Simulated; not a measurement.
## Run report: Al15GaO24, field-gradient calculation (part 1 of 2)

- system: Al15GaO24 (defect cell, 40 atoms in the cell)
- method: DFT, PBE, plane-wave PAW, default files, scalar-relativistic, no spin polarisation

The structure derives from an entry of the Crystallography Open Database. It belongs to a series of runs on one base structure; here: Ga on a Al site, charge +0, host positions. Figures and captions count atoms from 1; the log counts them from 0 in places.

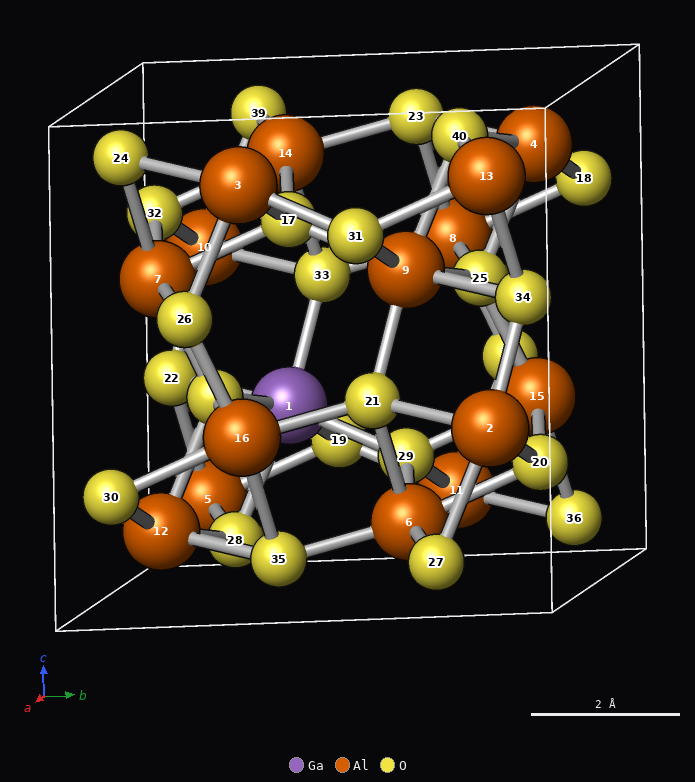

Fig. 1: The structure (ball-and-stick view of the cell of the calculation, seen slightly off an axis; atoms are numbered from 1 in the order of the input). Near neighbours in the crystal (not all of them lie inside the picture): Ga has 6 O at 1.85 to 1.97 Å; Al has 6 O at 1.85 to 1.97 Å; O has 4 Al at 1.85 to 1.97 Å; O has 3 Al at 1.85 to 1.97 Å and 1 Ga at 1.85 to 1.97 Å.

The input
```yaml
crystal:
  lattice:
    - [-4.7605, -2.7484759565, 4.3318666667]
    - [4.7605, -2.7484759565, 4.3318666667]
    - [0.0, 5.4969519129, 4.3318666667]
  atoms:
    - { symbol: Ga, position: [0.35216, 0.35216, 0.35216] }
    - { symbol: Al, position: [0.85216, 0.85216, 0.35216] }
    - { symbol: Al, position: [0.85216, 0.35216, 0.85216] }
    - { symbol: Al, position: [0.35216, 0.85216, 0.85216] }
    - { symbol: Al, position: [0.14784, 0.14784, 0.14784] }
    - { symbol: Al, position: [0.64784, 0.64784, 0.14784] }
    - { symbol: Al, position: [0.64784, 0.14784, 0.64784] }
    - { symbol: Al, position: [0.14784, 0.64784, 0.64784] }
    - { symbol: Al, position: [0.64784, 0.64784, 0.64784] }
    - { symbol: Al, position: [0.14784, 0.14784, 0.64784] }
    - { symbol: Al, position: [0.14784, 0.64784, 0.14784] }
    - { symbol: Al, position: [0.64784, 0.14784, 0.14784] }
    - { symbol: Al, position: [0.85216, 0.85216, 0.85216] }
    - { symbol: Al, position: [0.35216, 0.35216, 0.85216] }
    - { symbol: Al, position: [0.35216, 0.85216, 0.35216] }
    - { symbol: Al, position: [0.85216, 0.35216, 0.35216] }
    - { symbol: O, position: [0.59666, 0.40334, 0.75] }
    - { symbol: O, position: [0.09666, 0.90334, 0.75] }
    - { symbol: O, position: [0.09666, 0.40334, 0.25] }
    - { symbol: O, position: [0.59666, 0.90334, 0.25] }
    - { symbol: O, position: [0.75, 0.59666, 0.40334] }
    - { symbol: O, position: [0.25, 0.09666, 0.40334] }
    - { symbol: O, position: [0.25, 0.59666, 0.90334] }
    - { symbol: O, position: [0.75, 0.09666, 0.90334] }
    - { symbol: O, position: [0.40334, 0.75, 0.59666] }
    - { symbol: O, position: [0.90334, 0.25, 0.59666] }
    - { symbol: O, position: [0.90334, 0.75, 0.09666] }
    - { symbol: O, position: [0.40334, 0.25, 0.09666] }
    - { symbol: O, position: [0.40334, 0.59666, 0.25] }
    - { symbol: O, position: [0.90334, 0.09666, 0.25] }
    - { symbol: O, position: [0.90334, 0.59666, 0.75] }
    - { symbol: O, position: [0.40334, 0.09666, 0.75] }
    - { symbol: O, position: [0.25, 0.40334, 0.59666] }
    - { symbol: O, position: [0.75, 0.90334, 0.59666] }
    - { symbol: O, position: [0.75, 0.40334, 0.09666] }
    - { symbol: O, position: [0.25, 0.90334, 0.09666] }
    - { symbol: O, position: [0.59666, 0.25, 0.40334] }
    - { symbol: O, position: [0.09666, 0.75, 0.40334] }
    - { symbol: O, position: [0.09666, 0.25, 0.90334] }
    - { symbol: O, position: [0.59666, 0.75, 0.90334] }
kpoints:
  mp_grid: { grid: [3, 3, 3] }
scf:
  occupations: { method: fermi_dirac, width: 0.01 }
hamiltonian:
  xc: pbe
  pseudopotentials: { kind: paw }
output:
  forces: true
  stress: true
  populations: true
  efg:
    quadrupole_moments_barn: { Ga: 0.107, Al: 0.1466, O: -0.02558 }
    contact_densities: true
```

Machine: 1 thread of Arm Neoverse V1, 24 GiB of memory available, shared host.

Command:
```bash
dft run input.yaml --threads 1 --pin off --max-ram 3072MiB --backend cpu --events-out ev --progress --plain --runs-dir out
```

Output
```
Engine: dft, aarch64-unknown-linux-gnu
Pseudopotentials: kind: paw
Pseudopotential: Ga, paw, valence charge 13, recommended cutoff 420 eV (normal), Ga.paw
Pseudopotential: Al, paw, valence charge 3, recommended cutoff 420 eV (normal), Al.paw
Pseudopotential: O, paw, valence charge 6, recommended cutoff 420 eV (normal), O.paw
Functional definition: PBE
  parameter kappa = 0.804
  parameter beta = 0.06672455060314922
  exchange = pbe_x(kappa = kappa, mu = beta*pi^2/3)
  correlation = pbe_c(beta = beta)
Crystal: 40 atoms, lattice volume = 340.072 Å³
Basis set: ecut = 420 eV, 6681 PW (Γ), exchange–correlation on 96×96×96 points (8 copies of the dense FFT grid, shifted against one another)
Bands: 141, of which v1, the nominal top of the filled ones, is band 101 counted from 1 (100 counted from 0)
Symmetry: 3 space group operations
Space group: R3 (ITA 146), of the structure as read, at distance tolerance 7.0e-5 Å
k-points: 6 of 27 (time reversal used)
Non-local potential: Ga, projectors of the file, l = 0: 2, l = 1: 2, l = 2: 3, l = 3: 1
Non-local potential: Al, projectors of the file, l = 0: 2, l = 1: 2, l = 2: 1
Non-local potential: O, projectors of the file, l = 0: 2, l = 1: 2, l = 2: 1
PAW form: soft (Blöchl's): semilocal exchange-correlation on the pseudo side does not see the compensation charge
PAW one-centre angular grid: Ga, 590 points (default); XC on 64 Gauss nodes
PAW one-centre angular grid: Al, 110 points (default); XC on 64 Gauss nodes
PAW one-centre angular grid: O, 110 points (default); XC on 64 Gauss nodes
Initial density: superposition of atomic densities (neutral atoms: chi_scale 0, normalization atom), corrected by the library's trained network
Initial wavefunctions: pseudopotential atomic-orbital guess
Functional: x = pbe(κ = 0.804, μ = 0.2195149727645171), c = pbe(β = 0.06672455060314922)
SCF iter   1: F=—  HF=-25520.205416 eV  |F-HF|=—  |Δ(HF+E_count)|=         —  Δρ=1.75e-3  dr2=5.67e-3  ethr=1.77e-3  ⟨swp⟩=7.2  Hψ=4119  notcnv=0  defer=57
preconditioner: auto → Resta (q_TF=auto, 2.501 Å⁻¹)  ε∞=3.6  [insulator: Δε(μ)=6.082 eV  Ē_g=17.834 eV  σ=0.010 eV  W_gap=1.00  n_scr=86 (ndim 8)  ℏωp=28.6 eV  f_vac=0.000  D(μ)=0.00/eV (n_scr^D=0)  ε∞_Penn≈3.6]
SCF iter   2: F=—  HF=-25520.209237 eV  |F-HF|=—  |Δ(HF+E_count)|=   3.82e-3  Δρ=8.94e-4  dr2=1.22e-3  ethr=2.80e-6  ⟨swp⟩=3.0  Hψ=1636  notcnv=0  defer=205
SCF iter   3: F=—  HF=-25520.211535 eV  |F-HF|=—  |Δ(HF+E_count)|=   2.30e-3  Δρ=2.58e-4  dr2=1.44e-4  ethr=6.03e-7  ⟨swp⟩=2.0  Hψ=1138  notcnv=0  defer=205
SCF iter   4: F=—  HF=-25520.211692 eV  |F-HF|=—  |Δ(HF+E_count)|=   1.57e-4  Δρ=6.52e-5  dr2=9.60e-6  ethr=7.11e-8  ⟨swp⟩=2.0  Hψ=1103  notcnv=0  defer=205
SCF iter   5: F=—  HF=-25520.211756 eV  |F-HF|=—  |Δ(HF+E_count)|=   6.39e-5  Δρ=2.71e-5  dr2=1.49e-6  ethr=4.75e-9  ⟨swp⟩=2.0  Hψ=1247  notcnv=0  defer=205
SCF iter   6: F=—  HF=-25520.211757 eV  |F-HF|=—  |Δ(HF+E_count)|=   1.03e-6  Δρ=8.22e-6  dr2=1.47e-7  ethr=7.40e-10  ⟨swp⟩=2.0  Hψ=1175  notcnv=0  defer=205
SCF iter   7: F=-25520.211757 eV  HF=-25520.211757 eV  |F-HF|=1.30e-9  |Δ(HF+E_count)|=   2.15e-8  Δρ=3.06e-6  dr2=1.87e-8  ethr=4.95e-11  ⟨swp⟩=16.3  Hψ=5074  notcnv=0
SCF 1 converged in 7 iterations: F = -25520.211757 eV  dr2 = 1.87e-8
  greatest PAW one-centre occupation: 0.998 electrons in one spin orbital (limit 2), on the Ga atom at site 0 (counted from 0), in its partial waves of l = 2
```

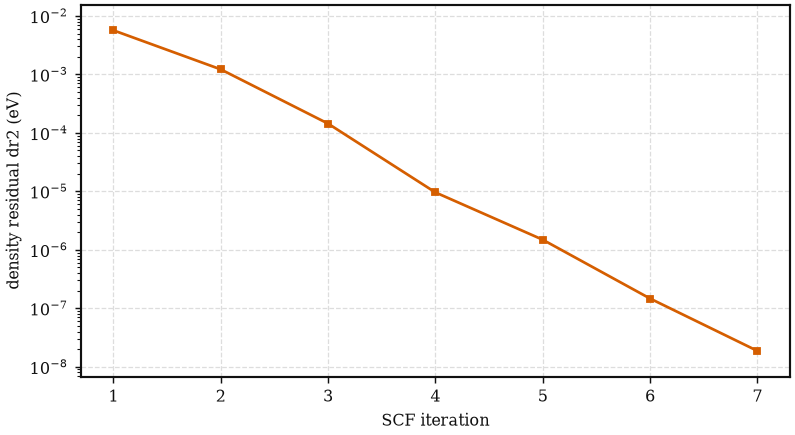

Fig. 2: Convergence of the self-consistent field: density residual dr2 against the SCF iteration. The residual falls at every step.

```
SCF converged after 7 iterations
Free energy (F): -25520.211757 eV
Harris-Foulkes:  -25520.211757 eV  (|F-HF|=1.30e-9)
Internal energy: -25520.211757 eV  (E = F + TS)
E sigma→0 (E₀):  -25520.211757 eV
Fermi energy:    10.997026 eV
--- Per-component energies (eV) ---
  E_band       = 266.821639
  E_kinetic    = 4831.113234
  E_local      = -10306.057780  (includes V_loc(G=0)·N_el)
  E_nonlocal   = 1725.031055
  E_hartree    = 4097.089955
  E_xc         = -2482.846391
  E_vxc        = -2816.777704  (∫ρ·V_xc dr)
  E_paw        = -12820.942373  (= ΣΔE_a)
  E_vpaw       = -1360.730812  (= ΣTr[D̂ρ^β])
  E_aug_tail   = 0.060595  (compensation charges beyond the density's cutoff)
  E_ewald      = -10563.660052
  E_smearing   = -0.000000  (= −TS)
  E_closure    = 0.000000  (closes the sum)
  Σ components = -25520.211757   (vs F -25520.211757, Δ=0.00e0)
--- Forces (eV/Å), atoms counted from 1 ---
  atom   1  Ga     0.00000000    -0.00000000     0.51989176
  atom   2  Al    -0.00023801    -0.00144990    -0.02876917
  atom   3  Al    -0.00113665     0.00093108    -0.02876917
  atom   4  Al     0.00137466     0.00051883    -0.02876917
  atom   5  Al     0.00000000    -0.00000000     0.01916512
  atom   6  Al    -0.00924631    -0.01771675     0.03914379
  atom   7  Al    -0.01072000     0.01686592     0.03914379
  atom   8  Al     0.01996631     0.00085083     0.03914379
  atom   9  Al    -0.00000000    -0.00000000     0.03132522
  atom  10  Al    -0.00674467     0.03751481     0.01529677
  atom  11  Al     0.03586111    -0.01291635     0.01529677
  atom  12  Al    -0.02911644    -0.02459846     0.01529677
  atom  13  Al    -0.00000000     0.00000000    -0.02701577
  atom  14  Al    -0.01273114     0.00747137    -0.01365854
  atom  15  Al     0.01283596     0.00728981    -0.01365854
  atom  16  Al    -0.00010482    -0.01476117    -0.01365854
  atom  17  O     -0.02337900    -0.01083744    -0.00782478
  atom  18  O     -0.02660004     0.00392739    -0.00019349
  atom  19  O      0.82651847    -0.01458926    -0.82401588
  atom  20  O     -0.02629547     0.00150897    -0.00281482
  atom  21  O      0.02107500    -0.01482809    -0.00782478
  atom  22  O     -0.40062457     0.72308062    -0.82401588
  atom  23  O      0.01184093    -0.02352703    -0.00281482
  atom  24  O      0.00989880    -0.02500000    -0.00019349
  atom  25  O      0.00230400     0.02566553    -0.00782478
  atom  26  O      0.01445454     0.02201806    -0.00281482
  atom  27  O      0.01670124     0.02107261    -0.00019349
  atom  28  O     -0.42589390    -0.70849136    -0.82401588
  atom  29  O      0.85201543    -1.23901232     0.66325529
  atom  30  O      0.03299740     0.01161788    -0.01363840
  atom  31  O      0.02653184     0.00159191    -0.00053789
  atom  32  O      0.02630358    -0.01645022    -0.00736538
  atom  33  O      0.64700843     1.35737317     0.66325529
  atom  34  O     -0.01464456     0.02218129    -0.00053789
  atom  35  O      0.00109452     0.03100468    -0.00736538
  atom  36  O     -0.02656008     0.02276765    -0.01363840
  atom  37  O     -1.49902386    -0.11836085     0.66325529
  atom  38  O     -0.02739810    -0.01455446    -0.00736538
  atom  39  O     -0.00643733    -0.03438553    -0.01363840
  atom  40  O     -0.01188728    -0.02377320    -0.00053789
  max |Σ_I F_I| component: 1.12e-6 eV/Å
--- Stress (GPa, compression-positive) ---
       10.270373      -0.000001       0.000000
        0.000001      10.270373       0.000000
        0.000000       0.000000       9.418721
  P = ⅓ Tr σ = 9.9865 GPa (99.865 kbar)
--- PAW observables at the nuclei: V_zz in 10²¹ V/m², potentials from the cell's mean, atoms counted from 1 ---
  atom   1  Ga V_zz =    +1.799836   η = 0.0000   by run symmetry: allowed   C_q = +4.6566 MHz
            electrostatic potential = -4134.241245 V   contact ρ = 187380.080855 e/Å³
  atom   2  Al V_zz =    +0.573546   η = 0.0026   by run symmetry: allowed   C_q = +2.0331 MHz
            electrostatic potential = -1231.778312 V   contact ρ = 10078.492020 e/Å³
  atom   3  Al V_zz =    +0.573546   η = 0.0026   by run symmetry: allowed   C_q = +2.0331 MHz
            electrostatic potential = -1231.778312 V   contact ρ = 10078.492020 e/Å³
  atom   4  Al V_zz =    +0.573546   η = 0.0026   by run symmetry: allowed   C_q = +2.0331 MHz
            electrostatic potential = -1231.778312 V   contact ρ = 10078.492020 e/Å³
  atom   5  Al V_zz =    +0.614042   η = 0.0000   by run symmetry: allowed   C_q = +2.1766 MHz
            electrostatic potential = -1231.780046 V   contact ρ = 10078.509623 e/Å³
  atom   6  Al V_zz =    +0.570695   η = 0.0085   by run symmetry: allowed   C_q = +2.0230 MHz
            electrostatic potential = -1231.781839 V   contact ρ = 10078.501767 e/Å³
  atom   7  Al V_zz =    +0.570695   η = 0.0085   by run symmetry: allowed   C_q = +2.0230 MHz
            electrostatic potential = -1231.781839 V   contact ρ = 10078.501767 e/Å³
  atom   8  Al V_zz =    +0.570695   η = 0.0085   by run symmetry: allowed   C_q = +2.0230 MHz
            electrostatic potential = -1231.781839 V   contact ρ = 10078.501767 e/Å³
  atom   9  Al V_zz =    +0.568894   η = 0.0000   by run symmetry: allowed   C_q = +2.0166 MHz
            electrostatic potential = -1231.779073 V   contact ρ = 10078.493175 e/Å³
  atom  10  Al V_zz =    +0.575331   η = 0.0199   by run symmetry: allowed   C_q = +2.0394 MHz
            electrostatic potential = -1231.782253 V   contact ρ = 10078.525400 e/Å³
  atom  11  Al V_zz =    +0.575331   η = 0.0199   by run symmetry: allowed   C_q = +2.0394 MHz
            electrostatic potential = -1231.782253 V   contact ρ = 10078.525400 e/Å³
  atom  12  Al V_zz =    +0.575331   η = 0.0199   by run symmetry: allowed   C_q = +2.0394 MHz
            electrostatic potential = -1231.782253 V   contact ρ = 10078.525400 e/Å³
  atom  13  Al V_zz =    +0.571744   η = 0.0000   by run symmetry: allowed   C_q = +2.0267 MHz
            electrostatic potential = -1231.779931 V   contact ρ = 10078.492751 e/Å³
  atom  14  Al V_zz =    +0.581145   η = 0.0598   by run symmetry: allowed   C_q = +2.0600 MHz
            electrostatic potential = -1231.790939 V   contact ρ = 10078.516099 e/Å³
  atom  15  Al V_zz =    +0.581145   η = 0.0598   by run symmetry: allowed   C_q = +2.0600 MHz
            electrostatic potential = -1231.790939 V   contact ρ = 10078.516099 e/Å³
  atom  16  Al V_zz =    +0.581145   η = 0.0598   by run symmetry: allowed   C_q = +2.0600 MHz
            electrostatic potential = -1231.790939 V   contact ρ = 10078.516099 e/Å³
  atom  17  O  V_zz =    -3.874283   η = 0.5059   by run symmetry: allowed   C_q = +2.3963 MHz
            electrostatic potential = -625.723711 V   contact ρ = 2154.332662 e/Å³
  atom  18  O  V_zz =    -3.884077   η = 0.5069   by run symmetry: allowed   C_q = +2.4024 MHz
            electrostatic potential = -625.725469 V   contact ρ = 2154.330744 e/Å³
  atom  19  O  V_zz =    -3.865417   η = 0.4808   by run symmetry: allowed   C_q = +2.3908 MHz
            electrostatic potential = -625.775357 V   contact ρ = 2154.670988 e/Å³
  atom  20  O  V_zz =    -3.890363   η = 0.5121   by run symmetry: allowed   C_q = +2.4063 MHz
            electrostatic potential = -625.723263 V   contact ρ = 2154.340335 e/Å³
  atom  21  O  V_zz =    -3.874283   η = 0.5059   by run symmetry: allowed   C_q = +2.3963 MHz
            electrostatic potential = -625.723711 V   contact ρ = 2154.332662 e/Å³
  atom  22  O  V_zz =    -3.865417   η = 0.4808   by run symmetry: allowed   C_q = +2.3908 MHz
            electrostatic potential = -625.775357 V   contact ρ = 2154.670988 e/Å³
  atom  23  O  V_zz =    -3.890363   η = 0.5121   by run symmetry: allowed   C_q = +2.4063 MHz
            electrostatic potential = -625.723263 V   contact ρ = 2154.340335 e/Å³
  atom  24  O  V_zz =    -3.884077   η = 0.5069   by run symmetry: allowed   C_q = +2.4024 MHz
            electrostatic potential = -625.725469 V   contact ρ = 2154.330744 e/Å³
  atom  25  O  V_zz =    -3.874283   η = 0.5059   by run symmetry: allowed   C_q = +2.3963 MHz
            electrostatic potential = -625.723711 V   contact ρ = 2154.332662 e/Å³
  atom  26  O  V_zz =    -3.890363   η = 0.5121   by run symmetry: allowed   C_q = +2.4063 MHz
            electrostatic potential = -625.723263 V   contact ρ = 2154.340335 e/Å³
  atom  27  O  V_zz =    -3.884077   η = 0.5069   by run symmetry: allowed   C_q = +2.4024 MHz
            electrostatic potential = -625.725469 V   contact ρ = 2154.330745 e/Å³
  atom  28  O  V_zz =    -3.865417   η = 0.4808   by run symmetry: allowed   C_q = +2.3908 MHz
            electrostatic potential = -625.775357 V   contact ρ = 2154.670988 e/Å³
  atom  29  O  V_zz =    -4.463818   η = 0.7055   by run symmetry: allowed   C_q = +2.7610 MHz
            electrostatic potential = -625.705342 V   contact ρ = 2154.685221 e/Å³
  atom  30  O  V_zz =    -3.873965   η = 0.5011   by run symmetry: allowed   C_q = +2.3961 MHz
            electrostatic potential = -625.724800 V   contact ρ = 2154.336083 e/Å³
  atom  31  O  V_zz =    -3.883492   η = 0.5058   by run symmetry: allowed   C_q = +2.4020 MHz
```

Time and hardware: the run behind this (40 atoms in its input) took 53 s of wall time on one thread of Arm Neoverse V1. The machine was shared with other jobs. The program was a development build.
